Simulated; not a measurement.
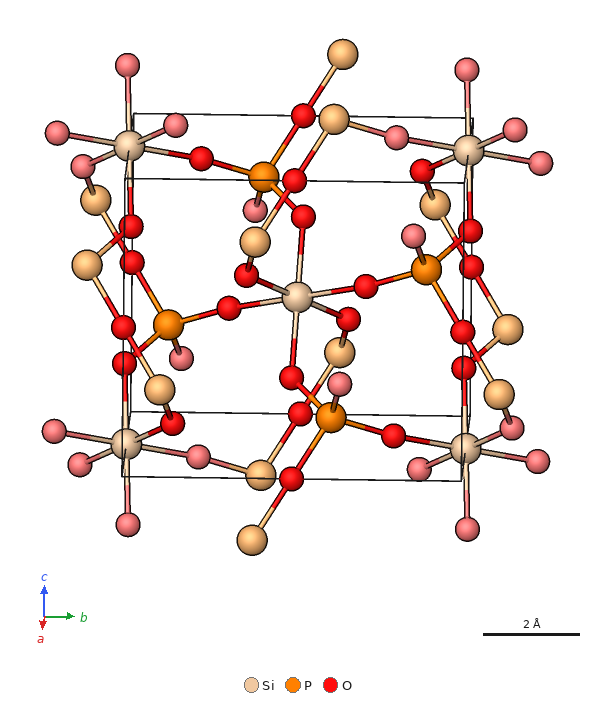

Fig. 1: The structure as given in the input (ball-and-stick view of the cell of the calculation, seen at an oblique angle; neighbours outside the cell are drawn fainter).

# Run report: SiP$_{2}$O$_{7}$, field-gradient calculation (part 1 of 2)

The run: field-gradient calculation of SiP$_{2}$O$_{7}$ (P2₁/c, 20 atoms in the cell). Method and program: DFT, PBE, plane waves, PAW, spin-polarised.

The structure derives from an entry of the Crystallography Open Database. Some settings of this run were made unusual or wrong on purpose.

## Input file
```yaml
crystal:
  lattice:
    - [4.3042, 0.0, 0.0]
    - [0.0, 7.1505, 0.0]
    - [-1.5029844823, 0.0, 6.116752352]
  atoms:
    - { symbol: Si, position: [0.5, 0.5, 0.5] }
    - { symbol: Si, position: [0.5, 0.0, 0.0] }
    - { symbol: P, position: [0.88708, 0.61169, 0.18287] }
    - { symbol: P, position: [0.11292, 0.11169, 0.31713] }
    - { symbol: P, position: [0.11292, 0.38831, 0.81713] }
    - { symbol: P, position: [0.88708, 0.88831, 0.68287] }
    - { symbol: O, position: [0.6495, 0.4887, 0.2626] }
    - { symbol: O, position: [0.3505, 0.9887, 0.2374] }
    - { symbol: O, position: [0.3505, 0.5113, 0.7374] }
    - { symbol: O, position: [0.6495, 0.0113, 0.7626] }
    - { symbol: O, position: [0.7359, 0.793, 0.0911] }
    - { symbol: O, position: [0.2641, 0.293, 0.4089] }
    - { symbol: O, position: [0.2641, 0.207, 0.9089] }
    - { symbol: O, position: [0.7359, 0.707, 0.5911] }
    - { symbol: O, position: [0.1901, 0.6434, 0.361] }
    - { symbol: O, position: [0.8099, 0.1434, 0.139] }
    - { symbol: O, position: [0.8099, 0.3566, 0.639] }
    - { symbol: O, position: [0.1901, 0.8566, 0.861] }
    - { symbol: O, position: [0.0, 0.5, 0.0] }
    - { symbol: O, position: [0.0, 0.0, 0.5] }
kpoints:
  mp_grid: { grid: [6, 3, 4] }
scf:
  occupations: { method: fermi_dirac, width: 0.02 }
  max_iter: 100
hamiltonian:
  xc: pbe
  pseudopotentials: { kind: paw }
output:
  forces: true
  stress: true
  populations: true
  efg: { quadrupole_moments_barn: { O: -0.02558 }, contact_densities: true }
magnetization:
  spin_polarized: true
  initial_magnetization: 15
```

Run on 1 thread of Intel Xeon (Granite Rapids), 64 GiB of memory available, shared host.

Launched with:
```bash
dft run input.yaml --threads 1 --pin off --max-ram 3072MiB --backend cpu --events-out ev --progress --plain --runs-dir out
```

## The program's output
```
Engine: dft, x86_64-unknown-linux-gnu
Pseudopotentials: kind: paw
Pseudopotential: Si, paw, valence charge 4, recommended cutoff 420 eV (normal), Si.paw
Pseudopotential: P, paw, valence charge 5, recommended cutoff 420 eV (normal), P.paw
Pseudopotential: O, paw, valence charge 6, recommended cutoff 420 eV (normal), O.paw
Functional definition: PBE
  parameter kappa = 0.804
  parameter beta = 0.06672455060314922
  exchange = pbe_x(kappa = kappa, mu = beta*pi^2/3)
  correlation = pbe_c(beta = beta)
Crystal: 20 atoms, lattice volume = 188.256 Å³
Basis set: ecut = 420 eV, 3683 PW (Γ), exchange–correlation on 60×96×90 points (8 copies of the dense FFT grid, shifted against one another)
Bands: 84, of which v1, the nominal top of the filled ones, is band 56 counted from 1 (55 counted from 0)
Symmetry: 4 space group operations
Space group: P21/c (ITA 14), of the structure as read, at distance tolerance 5.7e-5 Å
Magnetic group: BNS 14.75 (UNI 82), of the structure as read, at distance tolerance 5.7e-5 Å
k-points: 28 of 72
Non-local potential: Si, projectors of the file, l = 0: 2, l = 1: 2, l = 2: 2
Non-local potential: P, projectors of the file, l = 0: 2, l = 1: 2, l = 2: 2
Non-local potential: O, projectors of the file, l = 0: 2, l = 1: 2, l = 2: 1
PAW form: soft (Blöchl's): semilocal exchange-correlation on the pseudo side does not see the compensation charge
PAW one-centre angular grid: Si, 110 points (default); XC on 64 Gauss nodes
PAW one-centre angular grid: P, 110 points (default); XC on 64 Gauss nodes
PAW one-centre angular grid: O, 110 points (default); XC on 64 Gauss nodes
Initial density: superposition of atomic densities (chi_scale 0.1, normalization cell, long waves kept (reshape's long-wave potential 0.01 eV rms))
Starting moments: Σ|m| = 15 μB on 20 of 20 sites
Initial wavefunctions: pseudopotential atomic-orbital guess
Functional: x = pbe(κ = 0.804, μ = 0.2195149727645171), c = pbe(β = 0.06672455060314922)
SCF iter   1: F=—  HF=-12184.235008 eV  |F-HF|=—  |Δ(HF+E_count)|=         —  Δρ=5.65e-2 (↑4.98e-2 ↓5.65e-2)  dr2=1.17e1  dr2_m=1.31e0  M=15.000 μB ∫|m|=15.000 μB  β_m=1.00  ethr=3.10e-3  ⟨swp⟩=8.5  Hψ=24873  notcnv=0  defer=189
preconditioner: auto → Kerker (q_TF=auto, 2.502 Å⁻¹)  [metal: Δε(μ)=0.018 eV  Ē_g=13.999 eV  σ=0.020 eV  W_gap=0.21  n_scr=52 (ndim 8)  ℏωp=24.8 eV  f_vac=0.000  D(μ)=16.54/eV (n_scr^D=194)]
spin=Collinear: Kerker preconditioning applied to the charge; magnetization (m = ρ↑ − ρ↓) channel mixes plain (no charge-response kernel on spin).
SCF iter   2: F=—  HF=-12248.922648 eV  |F-HF|=—  |Δ(HF+E_count)|=         —  Δρ=1.16e-1 (↑6.27e-2 ↓1.16e-1)  dr2=2.18e1  dr2_m=9.20e0  M=0.000 μB ∫|m|=1.164 μB  β_m=0.30  ethr=3.10e-3  ⟨swp⟩=3.5  Hψ=9967  notcnv=0  defer=750
Mixer restart at iter 2: flushing history
preconditioner: auto → Resta (q_TF=auto, 2.502 Å⁻¹)  ε∞=3.1  [insulator: Δε(μ)=5.295 eV  Ē_g=19.790 eV  σ=0.020 eV  W_gap=1.00  n_scr=52 (ndim 8)  ℏωp=28.6 eV  f_vac=0.000  D(μ)=0.00/eV (n_scr^D=0)  ε∞_Penn≈3.1]
spin=Collinear: Resta preconditioning applied to the charge; magnetization (m = ρ↑ − ρ↓) channel mixes plain (no charge-response kernel on spin).
SCF iter   3: F=—  HF=-12246.126716 eV  |F-HF|=—  |Δ(HF+E_count)|=    2.80e0  Δρ=6.95e-2 (↑5.05e-2 ↓6.95e-2)  dr2=5.45e0  dr2_m=4.72e0  M=0.000 μB ∫|m|=0.880 μB  β_m=0.30  ethr=3.10e-3  ⟨swp⟩=3.2  Hψ=8465  notcnv=0  defer=750
SCF iter   4: F=—  HF=-12246.143822 eV  |F-HF|=—  |Δ(HF+E_count)|=   1.71e-2  Δρ=4.49e-2 (↑4.49e-2 ↓3.59e-2)  dr2=6.40e-1  dr2_m=2.43e0  M=0.000 μB ∫|m|=0.674 μB  β_m=0.30  ethr=3.10e-3  ⟨swp⟩=2.8  Hψ=8601  notcnv=0  defer=936
SCF iter   5: F=—  HF=-12246.771081 eV  |F-HF|=—  |Δ(HF+E_count)|=   6.27e-1  Δρ=2.72e-2 (↑2.61e-2 ↓2.72e-2)  dr2=1.71e-2  dr2_m=1.22e0  M=0.000 μB ∫|m|=0.509 μB  β_m=0.30  ethr=5.71e-4  ⟨swp⟩=3.7  Hψ=7525  notcnv=0  defer=936
SCF iter   6: F=—  HF=-12247.094599 eV  |F-HF|=—  |Δ(HF+E_count)|=   3.24e-1  Δρ=1.92e-2 (↑1.91e-2 ↓1.92e-2)  dr2=4.78e-3  dr2_m=6.33e-1  M=0.000 μB ∫|m|=0.381 μB  β_m=0.30  ethr=1.52e-5  ⟨swp⟩=3.3  Hψ=8095  notcnv=0  defer=936
SCF iter   7: F=—  HF=-12247.264367 eV  |F-HF|=—  |Δ(HF+E_count)|=   1.70e-1  Δρ=1.39e-2 (↑1.37e-2 ↓1.39e-2)  dr2=9.02e-4  dr2_m=3.28e-1  M=0.000 μB ∫|m|=0.288 μB  β_m=0.30  ethr=4.27e-6  ⟨swp⟩=2.9  Hψ=7860  notcnv=0  defer=936
SCF iter   8: F=—  HF=-12247.350883 eV  |F-HF|=—  |Δ(HF+E_count)|=   8.65e-2  Δρ=9.95e-3 (↑9.95e-3 ↓9.94e-3)  dr2=8.67e-5  dr2_m=1.71e-1  M=0.000 μB ∫|m|=0.219 μB  β_m=0.30  ethr=8.06e-7  ⟨swp⟩=3.5  Hψ=9750  notcnv=0  defer=936
Mixer restart at iter 8: flushing history
spin-set hold released at iteration 8 (site moments contracting): the magnetisation degrees of freedom join the quasi-Newton model from the next iteration; the mixer history was flushed
SCF iter   9: F=—  HF=-12247.395319 eV  |F-HF|=—  |Δ(HF+E_count)|=   4.44e-2  Δρ=7.21e-3 (↑7.18e-3 ↓7.21e-3)  dr2=4.28e-5  dr2_m=8.93e-2  M=0.000 μB ∫|m|=0.166 μB  β_m=0.65  ethr=7.74e-8  ⟨swp⟩=3.0  Hψ=10855  notcnv=0  defer=936
SCF iter  10: F=—  HF=-12247.444745 eV  |F-HF|=—  |Δ(HF+E_count)|=   4.94e-2  Δρ=2.61e-4 (↑2.61e-4 ↓2.46e-4)  dr2=2.92e-6  dr2_m=1.10e-4  M=0.000 μB ∫|m|=0.013 μB  β_m=0.82  ethr=3.82e-8  ⟨swp⟩=4.0  Hψ=13677  notcnv=0  defer=936
SCF iter  11: F=—  HF=-12247.444903 eV  |F-HF|=—  |Δ(HF+E_count)|=   1.59e-4  Δρ=8.12e-5 (↑6.47e-5 ↓8.12e-5)  dr2=1.54e-6  dr2_m=8.80e-6  M=0.000 μB ∫|m|=0.004 μB  β_m=0.91  ethr=2.61e-9  ⟨swp⟩=3.1  Hψ=9328  notcnv=0  defer=936
SCF iter  12: F=—  HF=-12247.444901 eV  |F-HF|=—  |Δ(HF+E_count)|=   2.09e-6  Δρ=3.08e-5 (↑3.08e-5 ↓2.31e-5)  dr2=3.59e-6  dr2_m=6.22e-8  M=0.000 μB ∫|m|=0.000 μB  β_m=0.72  ethr=1.37e-9  ⟨swp⟩=3.3  Hψ=9048  notcnv=0  defer=936
SCF iter  13: F=—  HF=-12247.444900 eV  |F-HF|=—  |Δ(HF+E_count)|=   1.02e-6  Δρ=5.03e-6 (↑4.29e-6 ↓5.03e-6)  dr2=1.24e-8  dr2_m=3.45e-8  M=0.000 μB ∫|m|=0.000 μB  β_m=0.86  ethr=8.93e-11  ⟨swp⟩=16.8  Hψ=33449  notcnv=0
SCF iter  14: F=—  HF=-12247.444900 eV  |F-HF|=—  |Δ(HF+E_count)|=   5.38e-8  Δρ=1.20e-6 (↑1.15e-6 ↓1.20e-6)  dr2=5.54e-9  dr2_m=5.05e-10  M=0.000 μB ∫|m|=0.000 μB  β_m=0.77  ethr=1.10e-11  ⟨swp⟩=4.0  Hψ=12253  notcnv=0
SCF iter  15: F=-12247.444900 eV  HF=-12247.444900 eV  |F-HF|=5.64e-11  |Δ(HF+E_count)|=  5.71e-10  Δρ=2.52e-7 (↑2.52e-7 ↓2.19e-7)  dr2=2.16e-10  dr2_m=3.10e-11  M=0.000 μB ∫|m|=0.000 μB  ethr=4.94e-12  ⟨swp⟩=3.0  Hψ=9952  notcnv=0
SCF 1 converged in 15 iterations: F = -12247.444900 eV  dr2 = 2.16e-10
  greatest PAW one-centre occupation: 0.867 electrons in one spin orbital (limit 2), on the O atom at site 17 (counted from 0), in its partial waves of l = 0
```

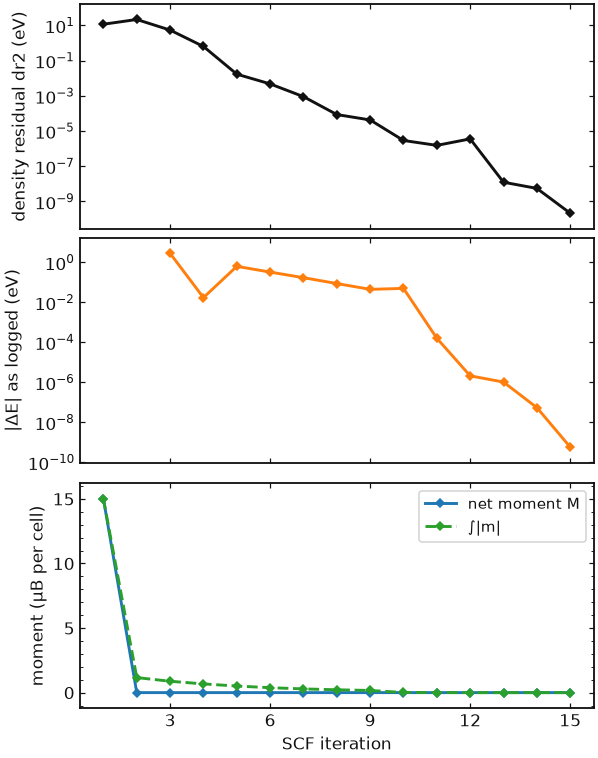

Fig. 2: Convergence of the self-consistent field: density residual dr2, size of the energy change and magnetic moment against the SCF iteration. The residual comes down, with one marked jump up, by a factor of about 2.5, at step 12. The net moment goes from 15.0 to 0.0 μB per cell, and ∫|m| falls to zero.

```
WARN: the starting moments were not kept: the SCF closed with an absolute magnetisation of 7.3e-6 μB, where they sum to 15 μB in size (20 sites). That is at most 0.1 of that sum. Measured as dr2_m measures the in/out step, that magnetisation stands 2.8e-12 eV from none, at or under the dr2_threshold of 1.0e-7 eV: it is no larger than a step whose dr2_m would equal this threshold. The system may hold no moment; this SCF shows only that its start led to no more than that. To try another start: raise the starting moments (crystal.atoms[].spin, magnetization.per_species, magnetization.initial_magnetization, or on a non-collinear deck that types none of these the spinor_matrix: blocks that start its atoms; where the total moment is fixed, keep their sum and leave initial_magnetization as it is; typed ones take the place of any that the run laid by itself, positive ones on a crystal's lanthanoids without a Hubbard term where scf.initial_density.shell_occupations: [] is typed) or, if the notice of its spin-set hold's release reads "site moments contracting" or "site moments show no strong build", lengthen the hold (scf.mixing.spin_hold: { on: { confirm: 4 } }). Each may lead to a state that holds a moment. A second SCF, from the converged charge density, with the starting moments and any scf.initial_density.shell_occupations laid on it anew, would have followed, and was not run: the deck does not ask for one (magnetization.retry_lost_moments is false, the default). To let it run, set magnetization.retry_lost_moments: true and run the deck again, where that key's refused combinations let it; where memory then withholds it, that run's warning says so.
SCF converged after 15 iterations
Magnetization: 0.0000 μB (56.0000 up, 56.0000 down)
Absolute magnetization: 0.0000 μB (∫|ρ↑−ρ↓|, with the PAW one-centre terms)
Spin contamination: 0.0000 ħ² per cell (⟨S²⟩ above its minimum at these occupations)
Per-site moments (μB) at R_I (Å): [(-6.113276171218835e-8, 0.7191974968852239), (-6.113276175354486e-8, 0.7191974968852239), (-1.3929256352604068e-7, 0.6199644213166533), (-1.3929256350003556e-7, 0.6199644213166532), (-1.3929256354864656e-7, 0.6199644213166531), (-1.3929256357676597e-7, 0.6199644213166535), (3.025519279377988e-7, 0.6278121718241821), (3.0255192797055367e-7, 0.6278121718241823), (3.025519279457669e-7, 0.6278121718241824), (3.025519279967202e-7, 0.6278121718241824), (-8.343387458137811e-8, 0.6199644213166533), (-8.343387464157801e-8, 0.6199644213166532), (-8.343387455888533e-8, 0.6199644213166531), (-8.343387457206601e-8, 0.6199644213166535), (2.3388623663552722e-7, 0.6273512121846359), (2.3388623664188026e-7, 0.6273512121846359), (2.3388623657501995e-7, 0.6273512121846359), (2.3388623659819017e-7, 0.6273512121846357), (6.392874039295128e-9, 0.6480274859743655), (6.392874041131305e-9, 0.6480274859743655)]
Free energy (F): -12247.444900 eV
Harris-Foulkes:  -12247.444900 eV  (|F-HF|=5.64e-11)
Internal energy: -12247.444900 eV  (E = F + TS)
E sigma→0 (E₀):  -12247.444900 eV
Fermi energy:    9.333413 eV
--- Per-component energies (eV) ---
  E_band       = -167.812517
  E_kinetic    = 2920.961555
  E_local      = -5488.967123  (includes V_loc(G=0)·N_el)
  E_nonlocal   = 838.574042
  E_hartree    = 1895.061058
  E_xc         = -1404.343691
  E_vxc        = -1675.950721  (∫ρ·V_xc dr)
  E_paw        = -5530.152415  (= ΣΔE_a)
  E_vpaw       = -552.588466  (= ΣTr[D̂ρ^β])
  E_aug_tail   = 0.035649  (compensation charges beyond the density's cutoff)
  E_ewald      = -5478.613976
  E_smearing   = -0.000000  (= −TS)
  E_closure    = 0.000000  (closes the sum)
  Σ components = -12247.444900   (vs F -12247.444900, Δ=0.00e0)
```

Cost: of two timed runs behind this (inputs of 20 atoms), the shorter needed 23 s of wall time and the longer 97 s, on one thread of Intel Xeon 6975P-C (Granite Rapids). The machines were shared with other jobs. The program was a development build.
